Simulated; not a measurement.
Geometry relaxation, with input and output: Hf8CuSi7O32 (charge +1) (part 1 of 4)

The run: geometry relaxation of Hf8CuSi7O32 (defect cell, 48 atoms in the cell, total charge +1). Method and program: DFT PBE, scalar-relativistic, plane waves, PAW, spin-polarised.

The structure derives from an entry of the Crystallography Open Database. It belongs to a series of runs on one base structure; here: Cu on a Si site (b), charge +1, atoms relaxed at the host's cell, started again with a moment of 2 μB.

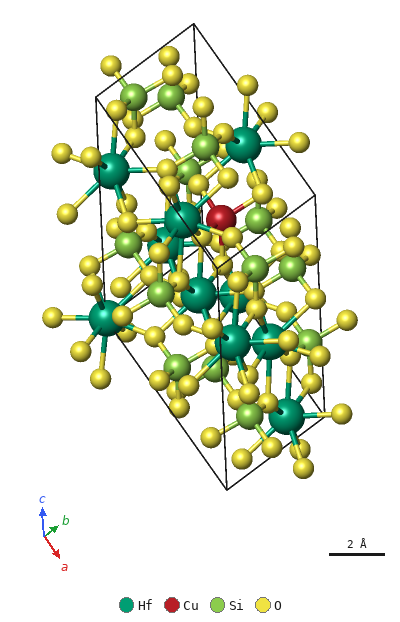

Fig. 1: The structure as given in the input (ball-and-stick view of the cell of the calculation, seen slightly off an axis; bonded neighbours outside the cell are drawn too). An atom can appear more than once, as a periodic image.

Key numbers:

```json
{"quantity": "outcome", "value": "converged"}
{"quantity": "electrons treated", "value": "446"}
{"quantity": "free energy", "value": "−155076.2820 eV"}
{"quantity": "Fermi energy", "value": "9.716 eV"}
{"quantity": "gap on the k-point mesh", "value": "0.03 eV"}
{"quantity": "net moment of the cell", "value": "4.00 μB"}
{"quantity": "integrated absolute moment", "value": "4.17 μB"}
{"quantity": "final volume", "value": "531.23 Å³"}
{"quantity": "largest force (length of the vector) at the end", "value": "0.018 eV/Å"}
{"quantity": "hardware", "value": "4 threads of Oxide Virtual Turin-like (Zen 5), 32 GiB of memory available, shared host"}
{"quantity": "wall time", "value": "2 min (CPU time 7.7 min)"}
{"quantity": "peak memory", "value": "3.1 GiB"}
```

The cell is charged and computed with a neutralising background, so its energy and pressure depend on the cell and aren't those of a real crystal. Spin–orbit coupling is left out, which matters for Hf.

Input file:
```yaml
crystal:
  lattice:
    - [0.0, -6.6454903868, -6.014447509]
    - [6.6454903868, 0.0, 6.014447509]
    - [-6.6454903868, 0.0, 6.014447509]
  atoms:
    - { symbol: Hf, position: [0.0, 0.125, 0.625] }
    - { symbol: Hf, position: [0.5, 0.8794504072, 0.8794504072] }
    - { symbol: Hf, position: [0.0, 0.625, 0.125] }
    - { symbol: Hf, position: [0.5, 0.3705495928, 0.3705495928] }
    - { symbol: Hf, position: [-0.0075667864, 0.4986441296, 0.4986441296] }
    - { symbol: Hf, position: [0.5, 0.2437890841, 0.7513558704] }
    - { symbol: Hf, position: [0.0075667864, 0.0062109159, 0.0062109159] }
    - { symbol: Hf, position: [0.5, 0.7513558704, 0.2437890841] }
    - { symbol: Cu, position: [0.5, 0.625, 0.625], spin: 2.0 }
    - { symbol: Si, position: [0.0, 0.375, 0.875] }
    - { symbol: Si, position: [0.5, 0.125, 0.125] }
    - { symbol: Si, position: [0.0, 0.875, 0.375] }
    - { symbol: Si, position: [0.0044471816, 0.2540244684, 0.2540244684] }
    - { symbol: Si, position: [0.5, -0.0040244684, 0.5004227132] }
    - { symbol: Si, position: [-0.0044471816, 0.7495772868, 0.7495772868] }
    - { symbol: Si, position: [0.5, 0.5004227132, -0.0040244684] }
    - { symbol: O, position: [0.1870727394, 0.2534822896, 0.2534822896] }
    - { symbol: O, position: [0.6840733969, -0.0028093403, 0.5027005742] }
    - { symbol: O, position: [0.1824932715, 0.7546586019, 0.7546586019] }
    - { symbol: O, position: [0.6840733969, 0.5027005742, -0.0028093403] }
    - { symbol: O, position: [0.5, 0.6174092263, 0.4247002863] }
    - { symbol: O, position: [-0.0042651993, 0.3748445052, 0.6905309235] }
    - { symbol: O, position: [0.5, 0.1271927437, 0.9436017469] }
    - { symbol: O, position: [1.0042651993, 0.8791097045, 0.1947961229] }
    - { symbol: O, position: [0.3159266031, 0.3186271772, 0.8131172627] }
    - { symbol: O, position: [0.8175067285, 0.0721653304, 0.0721653304] }
    - { symbol: O, position: [0.3159266031, 0.8131172627, 0.3186271772] }
    - { symbol: O, position: [0.8129272606, 0.5664095503, 0.5664095503] }
    - { symbol: O, position: [0.5, 0.4247002863, 0.6174092263] }
    - { symbol: O, position: [0.0042651993, 0.1947961229, 0.8791097045] }
    - { symbol: O, position: [0.5, 0.9436017469, 0.1271927437] }
    - { symbol: O, position: [-0.0042651993, 0.6905309235, 0.3748445052] }
    - { symbol: O, position: [0.30729106, 0.6325907737, 0.6325907737] }
    - { symbol: O, position: [0.8156864184, 0.3708902955, 0.8751554948] }
    - { symbol: O, position: [0.3164090032, 0.1228072563, 0.1228072563] }
    - { symbol: O, position: [0.8156864184, 0.8751554948, 0.3708902955] }
    - { symbol: O, position: [0.5, 0.6835904497, 0.9965177104] }
    - { symbol: O, position: [0.0055099145, 0.4368827373, 0.2528093403] }
    - { symbol: O, position: [0.5, 0.1778346696, 0.4953413981] }
    - { symbol: O, position: [-0.0055099145, 0.9313728228, 0.7472994258] }
    - { symbol: O, position: [0.69270894, 0.8252997137, 0.8252997137] }
    - { symbol: O, position: [0.1843135816, 0.5594690765, 0.0552038771] }
    - { symbol: O, position: [0.6835909968, 0.3063982531, 0.3063982531] }
    - { symbol: O, position: [0.1843135816, 0.0552038771, 0.5594690765] }
    - { symbol: O, position: [0.0055099145, 0.2528093403, 0.4368827373] }
    - { symbol: O, position: [0.5, 0.9965177104, 0.6835904497] }
    - { symbol: O, position: [-0.0055099145, 0.7472994258, 0.9313728228] }
    - { symbol: O, position: [0.5, 0.4953413981, 0.1778346696] }
  host:
    lattice:
      - [-3.3227451934, 3.3227451934, 3.0072237545]
      - [3.3227451934, -3.3227451934, 3.0072237545]
      - [3.3227451934, 3.3227451934, -3.0072237545]
    atoms:
      - { symbol: Hf, position: [0.75, 0.25, 0.5] }
      - { symbol: Hf, position: [0.0, 0.0, 0.0] }
      - { symbol: Si, position: [0.25, 0.75, 0.5] }
      - { symbol: Si, position: [0.5, 0.5, 0.0] }
      - { symbol: O, position: [0.1347369474, 0.3189317713, 0.8158051761] }
      - { symbol: O, position: [0.0689317713, 0.7531265952, 0.6841948239] }
      - { symbol: O, position: [0.5031265952, 0.3189317713, 0.1841948239] }
      - { symbol: O, position: [0.0689317713, 0.3847369474, 0.3158051761] }
      - { symbol: O, position: [0.6152630526, 0.9310682287, 0.6841948239] }
      - { symbol: O, position: [0.6810682287, 0.8652630526, 0.1841948239] }
      - { symbol: O, position: [0.2468734048, 0.9310682287, 0.3158051761] }
      - { symbol: O, position: [0.6810682287, 0.4968734048, 0.8158051761] }
total_charge: 1
basis:
  ecutwfc: 420
  xc_grid: 2
kpoints:
  mp_grid: { grid: [2, 2, 2], shift: [0.5, 0.5, 0.5] }
hamiltonian:
  xc: pbe
scf:
  occupations: { method: gaussian, width: 0.01 }
output:
  forces: true
  stress: false
  eigenvalues: true
  populations: true
  charged_corrections:
    defect_position: [0.5, 0.625, 0.625]
    epsilon: [[12.6905, 0.0, 0.0], [0.0, 12.6905, 0.0], [0.0, 0.0, 12.4803]]
  write_density: true
  write_potential: true
  elf: true
  volumetric_format: npy
magnetization:
  spin_polarized: true
relax:
  adjacent_minimum: "off"
  f_tol: 0.025
  max_steps: 45
```

Launch command:
```bash
dft run input.yaml --threads 4 --pin off --max-ram 10240MiB --backend cpu --events-out ev --progress --plain --runs-dir out
```

Output:
```
Engine: dft, x86_64-unknown-linux-gnu
Pseudopotentials: kind: paw
Pseudopotential: Hf, paw, valence charge 26, recommended cutoff 420 eV (normal), Hf.paw
Pseudopotential: Cu, paw, valence charge 19, recommended cutoff 420 eV (normal), Cu.paw
Pseudopotential: Si, paw, valence charge 4, recommended cutoff 420 eV (normal), Si.paw
Pseudopotential: O, paw, valence charge 6, recommended cutoff 420 eV (normal), O.paw
Functional definition: PBE
  parameter kappa = 0.804
  parameter beta = 0.06672455060314922
  exchange = pbe_x(kappa = kappa, mu = beta*pi^2/3)
  correlation = pbe_c(beta = beta)
Crystal: 48 atoms, lattice volume = 531.227 Å³
Basis set: ecut = 420 eV, 10349 PW (Γ), exchange–correlation on 120×120×120 points (8 copies of the dense FFT grid, shifted against one another)
Bands: 272, of which v1, the nominal top of the filled ones, is band 223 counted from 1 (222 counted from 0)
Symmetry: 8 space group operations
Space group: I-42m (ITA 121), of the structure as read, at distance tolerance 8.1e-5 Å
Magnetic group: BNS 121.327 (UNI 987), of the structure as read, at distance tolerance 8.1e-5 Å
k-points: 3 of 8 (time reversal used)
Non-local potential: Hf, projectors of the file, l = 0: 3, l = 1: 2, l = 2: 2, l = 3: 3
Non-local potential: Cu, projectors of the file, l = 0: 3, l = 1: 2, l = 2: 3, l = 3: 1
Non-local potential: Si, projectors of the file, l = 0: 2, l = 1: 2, l = 2: 2
Non-local potential: O, projectors of the file, l = 0: 2, l = 1: 2, l = 2: 1
PAW form: soft (Blöchl's): semilocal exchange-correlation on the pseudo side does not see the compensation charge
PAW one-centre angular grid: Hf, 590 points (default); XC on 64 Gauss nodes
PAW one-centre angular grid: Cu, 590 points (default); XC on 64 Gauss nodes
PAW one-centre angular grid: Si, 110 points (default); XC on 64 Gauss nodes
PAW one-centre angular grid: O, 110 points (default); XC on 64 Gauss nodes
Initial density: superposition of atomic densities (chi_scale 0.1, normalization cell, long waves kept (reshape's long-wave potential 0.08 eV rms))
Starting moments: Σ|m| = 2 μB on 1 of 48 sites
Initial wavefunctions: pseudopotential atomic-orbital guess
Functional: x = pbe(κ = 0.804, μ = 0.2195149727645171), c = pbe(β = 0.06672455060314922)
SCF iter   1: F=—  HF=-155116.376650 eV  |F-HF|=—  |Δ(HF+E_count)|=         —  Δρ=1.03e-1 (↑6.41e-2 ↓1.03e-1)  dr2=1.95e2  dr2_m=3.89e0  M=4.000 μB ∫|m|=4.002 μB  β_m=1.00  ethr=3.10e-3  ⟨swp⟩=6.0  Hψ=5318  notcnv=0  defer=208
preconditioner: auto → Resta (q_TF=auto, 2.650 Å⁻¹)  ε∞=5.3  [insulator: Δε(μ)=0.212 eV  Ē_g=15.092 eV  σ=0.010 eV  W_gap=1.00  n_scr=160 (ndim 8)  ℏωp=31.2 eV  f_vac=0.000  D(μ)=0.00/eV (n_scr^D=0)  ε∞_Penn≈5.3]
spin=Collinear: Resta preconditioning applied to the charge; magnetization (m = ρ↑ − ρ↓) channel mixes plain (no charge-response kernel on spin).
SCF iter   2: F=—  HF=-155095.330029 eV  |F-HF|=—  |Δ(HF+E_count)|=    2.10e1  Δρ=1.20e-1 (↑4.22e-2 ↓1.20e-1)  dr2=8.39e1  dr2_m=2.28e1  M=1.428 μB ∫|m|=1.456 μB  β_m=0.30  ethr=3.10e-3  ⟨swp⟩=3.0  Hψ=3875  notcnv=0  defer=261
SCF iter   3: F=—  HF=-155084.716249 eV  |F-HF|=—  |Δ(HF+E_count)|=    1.06e1  Δρ=5.20e-2 (↑5.20e-2 ↓3.46e-2)  dr2=4.65e1  dr2_m=8.65e-1  M=2.409 μB ∫|m|=2.453 μB  β_m=0.30  ethr=3.10e-3  ⟨swp⟩=3.8  Hψ=3585  notcnv=0  defer=247
SCF iter   4: F=—  HF=-155075.721684 eV  |F-HF|=—  |Δ(HF+E_count)|=    8.99e0  Δρ=2.92e-2 (↑2.37e-2 ↓2.92e-2)  dr2=3.18e0  dr2_m=2.77e0  M=2.705 μB ∫|m|=2.721 μB  β_m=0.30  ethr=3.10e-3  ⟨swp⟩=3.0  Hψ=3273  notcnv=0  defer=249
SCF iter   5: F=—  HF=-155075.779639 eV  |F-HF|=—  |Δ(HF+E_count)|=   5.80e-2  Δρ=1.93e-2 (↑1.67e-2 ↓1.93e-2)  dr2=1.50e0  dr2_m=1.20e0  M=3.500 μB ∫|m|=3.514 μB  β_m=0.30  ethr=7.12e-4  ⟨swp⟩=2.5  Hψ=3161  notcnv=0  defer=254
SCF iter   6: F=—  HF=-155075.943754 eV  |F-HF|=—  |Δ(HF+E_count)|=   1.64e-1  Δρ=1.68e-2 (↑1.08e-2 ↓1.68e-2)  dr2=8.13e-1  dr2_m=7.52e-1  M=3.500 μB ∫|m|=3.529 μB  β_m=0.30  ethr=3.37e-4  ⟨swp⟩=2.0  Hψ=1706  notcnv=0  defer=254
SCF iter   7: F=—  HF=-155076.194162 eV  |F-HF|=—  |Δ(HF+E_count)|=   2.50e-1  Δρ=8.84e-3 (↑8.34e-3 ↓8.84e-3)  dr2=6.00e-1  dr2_m=2.21e-1  M=4.000 μB ∫|m|=4.036 μB  β_m=1.00  ethr=1.82e-4  ⟨swp⟩=3.0  Hψ=2744  notcnv=0  defer=254
SCF iter   8: F=—  HF=-155076.221908 eV  |F-HF|=—  |Δ(HF+E_count)|=   2.77e-2  Δρ=4.30e-3 (↑3.62e-3 ↓4.30e-3)  dr2=3.27e-2  dr2_m=6.69e-2  M=4.000 μB ∫|m|=4.088 μB  β_m=0.30  ethr=1.35e-4  ⟨swp⟩=2.2  Hψ=3135  notcnv=0  defer=253
SCF iter   9: F=—  HF=-155076.248975 eV  |F-HF|=—  |Δ(HF+E_count)|=   2.71e-2  Δρ=2.98e-3 (↑2.98e-3 ↓1.20e-3)  dr2=5.32e-2  dr2_m=9.28e-3  M=4.000 μB ∫|m|=4.103 μB  β_m=1.00  ethr=7.33e-6  ⟨swp⟩=3.2  Hψ=2788  notcnv=0  defer=253
SCF iter  10: F=—  HF=-155076.268534 eV  |F-HF|=—  |Δ(HF+E_count)|=   1.96e-2  Δρ=2.05e-3 (↑9.27e-4 ↓2.05e-3)  dr2=7.65e-3  dr2_m=9.96e-3  M=4.000 μB ∫|m|=4.127 μB  β_m=0.30  ethr=7.33e-6  ⟨swp⟩=2.7  Hψ=2765  notcnv=0  defer=253
SCF iter  11: F=—  HF=-155076.274363 eV  |F-HF|=—  |Δ(HF+E_count)|=   5.83e-3  Δρ=1.12e-3 (↑6.43e-4 ↓1.12e-3)  dr2=2.73e-3  dr2_m=3.40e-3  M=4.000 μB ∫|m|=4.135 μB  β_m=1.00  ethr=1.72e-6  ⟨swp⟩=2.0  Hψ=2837  notcnv=0  defer=253
SCF iter  12: F=—  HF=-155076.277229 eV  |F-HF|=—  |Δ(HF+E_count)|=   2.87e-3  Δρ=2.28e-4 (↑1.86e-4 ↓2.28e-4)  dr2=3.65e-4  dr2_m=9.72e-5  M=4.000 μB ∫|m|=4.146 μB  β_m=1.00  ethr=6.12e-7  ⟨swp⟩=2.0  Hψ=2827  notcnv=0  defer=253
SCF iter  13: F=—  HF=-155076.279548 eV  |F-HF|=—  |Δ(HF+E_count)|=   2.32e-3  Δρ=5.10e-4 (↑8.91e-5 ↓5.10e-4)  dr2=1.31e-3  dr2_m=2.97e-4  M=4.000 μB ∫|m|=4.150 μB  β_m=0.30  ethr=8.19e-8  ⟨swp⟩=2.0  Hψ=2771  notcnv=0  defer=253
SCF iter  14: F=—  HF=-155076.280684 eV  |F-HF|=—  |Δ(HF+E_count)|=   1.14e-3  Δρ=2.10e-4 (↑6.69e-5 ↓2.10e-4)  dr2=2.31e-4  dr2_m=5.94e-5  M=4.000 μB ∫|m|=4.153 μB  β_m=0.30  ethr=8.19e-8  ⟨swp⟩=2.0  Hψ=2724  notcnv=0  defer=253
SCF iter  15: F=—  HF=-155076.281291 eV  |F-HF|=—  |Δ(HF+E_count)|=   6.08e-4  Δρ=6.29e-5 (↑5.96e-5 ↓6.29e-5)  dr2=5.30e-6  dr2_m=1.70e-5  M=4.000 μB ∫|m|=4.155 μB  β_m=0.30  ethr=5.17e-8  ⟨swp⟩=2.0  Hψ=2712  notcnv=0  defer=253
Mixer restart at iter 15: flushing history
spin-set hold released at iteration 15 (site moments contracting): the magnetisation degrees of freedom join the quasi-Newton model from the next iteration; the mixer history was flushed
SCF iter  16: F=—  HF=-155076.281611 eV  |F-HF|=—  |Δ(HF+E_count)|=   3.20e-4  Δρ=6.54e-5 (↑5.71e-5 ↓6.54e-5)  dr2=5.45e-6  dr2_m=1.73e-5  M=4.000 μB ∫|m|=4.156 μB  β_m=0.65  ethr=1.19e-9  ⟨swp⟩=18.0  Hψ=17534  notcnv=0
SCF iter  17: F=—  HF=-155076.281962 eV  |F-HF|=—  |Δ(HF+E_count)|=   3.51e-4  Δρ=3.63e-5 (↑3.63e-5 ↓3.16e-5)  dr2=9.60e-6  dr2_m=2.26e-6  M=4.000 μB ∫|m|=4.160 μB  β_m=0.66  ethr=1.19e-9  ⟨swp⟩=11.8  Hψ=15827  notcnv=0
SCF iter  18: F=—  HF=-155076.281967 eV  |F-HF|=—  |Δ(HF+E_count)|=   4.15e-6  Δρ=9.42e-5 (↑1.35e-5 ↓9.42e-5)  dr2=4.15e-5  dr2_m=1.00e-5  M=4.000 μB ∫|m|=4.161 μB  β_m=0.49  ethr=1.19e-9  ⟨swp⟩=10.5  Hψ=14674  notcnv=0  recentre
SCF iter  19: F=-155076.281961 eV  HF=-155076.281962 eV  |F-HF|=9.81e-7  |Δ(HF+E_count)|=   4.12e-6  Δρ=1.42e-5 (↑7.89e-6 ↓1.42e-5)  dr2=1.33e-6  dr2_m=3.87e-7  M=4.000 μB ∫|m|=4.161 μB  ethr=1.19e-9  ⟨swp⟩=8.0  Hψ=12381  notcnv=0
SCF 1 converged in 19 iterations: F = -155076.281961 eV  dr2 = 1.33e-6
  greatest PAW one-centre occupation: 1.000 electrons in one spin orbital (limit 2), on the Cu atom at site 8 (counted from 0), in its partial waves of l = 0
relax step   1: F+E_penalty+E_count = -155076.28196144 eV  Δ(F+E_penalty+E_count) = +0.000e0 eV  max|allowed force component| = 1.767e-2 eV/Å  Δτ_max = 0.0000 Å  (19 SCF iters, dr2 threshold 1.56e-5 eV, accepted)
Initial density: handed on by an earlier stage of this run
Starting moments: Σ|m| = 2 μB on 1 of 48 sites; this step starts from the density that it was given
Initial wavefunctions: those handed on with the density
iter 1 solved again at ethr=3.01e-10 eV; its pass at ethr=3.10e-3 eV (dr2=1.34e-6 eV) is discarded
SCF iter   1: F=—  HF=-155076.281962 eV  |F-HF|=—  |Δ(HF+E_count)|=         —  Δρ=1.42e-5 (↑7.91e-6 ↓1.42e-5)  dr2=1.34e-6  dr2_m=3.87e-7  M=4.000 μB ∫|m|=4.161 μB  β_m=0.30  ethr=3.01e-10  ⟨swp⟩=1.0  Hψ=3804  notcnv=0
preconditioner: auto → Resta (q_TF=auto, 2.650 Å⁻¹)  ε∞=4.7  [insulator: Δε(μ)=0.032 eV  Ē_g=17.163 eV  σ=0.010 eV  W_gap=0.98  n_scr=160 (ndim 8)  ℏωp=33.1 eV  f_vac=0.066  D(μ)=2.92/eV (n_scr^D=12)  ε∞_Penn≈4.7]
spin=Collinear: Resta preconditioning applied to the charge; magnetization (m = ρ↑ − ρ↓) channel mixes plain (no charge-response kernel on spin).
SCF iter   2: F=—  HF=-155076.281962 eV  |F-HF|=—  |Δ(HF+E_count)|=   4.81e-8  Δρ=1.29e-5 (↑6.35e-6 ↓1.29e-5)  dr2=6.94e-7  dr2_m=3.36e-7  M=4.000 μB ∫|m|=4.161 μB  β_m=0.27  ethr=3.00e-10  ⟨swp⟩=2.0  Hψ=2706  notcnv=0
SCF iter   3: F=—  HF=-155076.281962 eV  |F-HF|=—  |Δ(HF+E_count)|=   2.27e-8  Δρ=5.91e-6 (↑5.91e-6 ↓5.68e-6)  dr2=2.13e-7  dr2_m=1.21e-7  M=4.000 μB ∫|m|=4.161 μB  β_m=0.34  ethr=1.55e-10  ⟨swp⟩=2.0  Hψ=2706  notcnv=0
iter 4 did not close the SCF: its close was put off for a magnetic moment that had not settled (scf_convergence_deferred on its scf_iter line)
SCF iter   4: F=-155076.281962 eV  HF=-155076.281963 eV  |F-HF|=1.23e-8  |Δ(HF+E_count)|=   6.65e-8  Δρ=3.35e-6 (↑2.68e-6 ↓3.35e-6)  dr2=7.34e-8  dr2_m=3.67e-8  M=4.000 μB ∫|m|=4.161 μB  β_m=0.37  ethr=2.24e-11  ⟨swp⟩=7.0  Hψ=9276  notcnv=0
SCF iter   5: F=-155076.281963 eV  HF=-155076.281963 eV  |F-HF|=1.98e-9  |Δ(HF+E_count)|=   2.44e-8  Δρ=6.27e-7 (↑5.62e-7 ↓6.27e-7)  dr2=6.25e-9  dr2_m=7.32e-10  M=4.000 μB ∫|m|=4.161 μB  ethr=1.65e-11  ⟨swp⟩=5.5  Hψ=9346  notcnv=0
SCF 2 converged in 5 iterations: F = -155076.281963 eV  dr2 = 6.25e-9
relax step   2: F+E_penalty+E_count = -155076.28196254 eV  Δ(F+E_penalty+E_count) = -1.100e-6 eV  max|allowed force component| = 1.756e-2 eV/Å  Δτ_max = 0.0000 Å  (5 SCF iters, accepted)
```

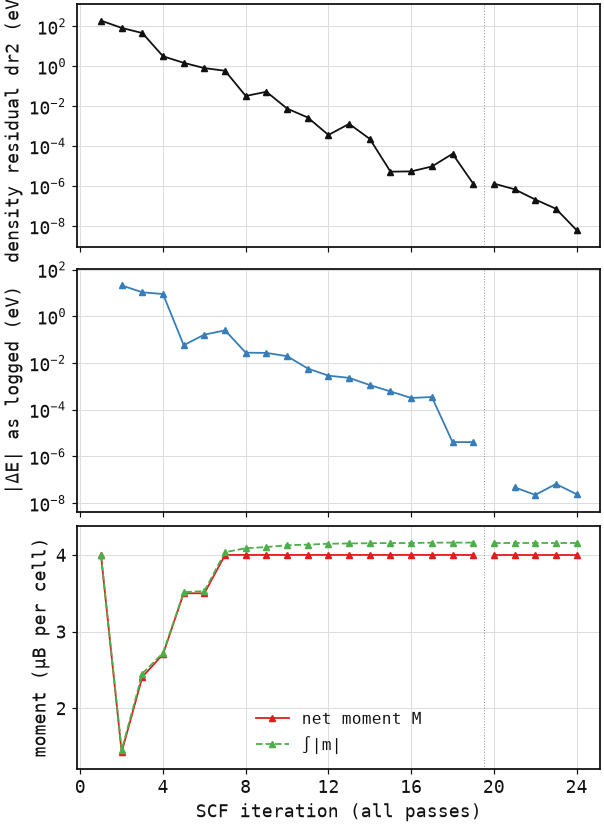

Fig. 2: Convergence of the self-consistent field: density residual dr2, size of the energy change and magnetic moment against the SCF iteration. The dotted lines part the SCF passes of the relaxation: geometry steps, rejected trials and re-solves on a re-selected basis. The passes take 19 and 5 iterations. The net moment starts and ends at 4.0 μB per cell, with excursions between 1.4 and 4.0 on the way.

```
SCF converged after 5 iterations
Magnetization: 4.0000 μB (225.0000 up, 221.0000 down)
Absolute magnetization: 4.1682 μB (∫|ρ↑−ρ↓|, with the PAW one-centre terms)
Spin contamination: 0.0103 ħ² per cell (⟨S²⟩ above its minimum at these occupations)
Per-site moments (μB) at R_I (Å): [(-0.0008053328818541518, 0.8814277328885428), (-0.0036165202445445905, 0.879807983313961), (-0.0008053328818539246, 0.8814277328885428), (-0.0036165202445441347, 0.8798079833139609), (0.0018170820955521532, 0.8671721909395758), (0.001817082095552012, 0.867172190939576), (0.0018170820955519743, 0.8671721909395758), (0.0018170820955517517, 0.867172190939576), (1.0264739010550163, 0.7382965104240204), (-0.00038011954470915706, 0.6750118032038404), (0.0003297470778459525, 0.6715302266158334), (-0.0003801195447089985, 0.6750118032038404), (0.000794597807698596, 0.6745069201665834), (0.0007945978076987228, 0.6745069201665839), (0.0007945978076987755, 0.6745069201665839), (0.0007945978076987496, 0.6745069201665839), (0.022409420933906056, 0.677021390306586), (0.022126453265861167, 0.6747880316988756), (0.04312482477668468, 0.6745069201665839), (0.02212645326586115, 0.6747880316988756), (0.45218585539529743, 0.7382965104240204), (0.01918897277532014, 0.6750118032038404), (0.011074406779829724, 0.6715302266158334), (0.019188972775320418, 0.6750118032038414), (0.022126453265861133, 0.6747880316988757), (0.04312482477668465, 0.6745069201665834), (0.022126453265861004, 0.6747880316988757), (0.022409420933906184, 0.6770213903065861), (0.45218585539529715, 0.7382965104240204), (0.019188972775320348, 0.675011803203841), (0.011074406779829791, 0.6715302266158334), (0.01918897277532038, 0.6750118032038404), (0.4521858553952967, 0.7382965104240207), (0.019188972775320223, 0.6750118032038405), (0.01107440677982941, 0.6715302266158334), (0.019188972775320133, 0.6750118032038405), (0.022409420933906184, 0.6770213903065861), (0.022126453265861327, 0.6747880316988762), (0.04312482477668516, 0.6745069201665839), (0.022126453265861306, 0.6747880316988761), (0.45218585539529665, 0.7382965104240207), (0.019188972775320102, 0.6750118032038408), (0.011074406779829496, 0.6715302266158334), (0.019188972775320223, 0.6750118032038408), (0.022126453265861237, 0.6747880316988762), (0.022409420933906285, 0.6770213903065861), (0.02212645326586123, 0.6747880316988761), (0.04312482477668481, 0.6745069201665839)]
Free energy (F): -155076.281963 eV
Harris-Foulkes:  -155076.281963 eV  (|F-HF|=1.98e-9)
```
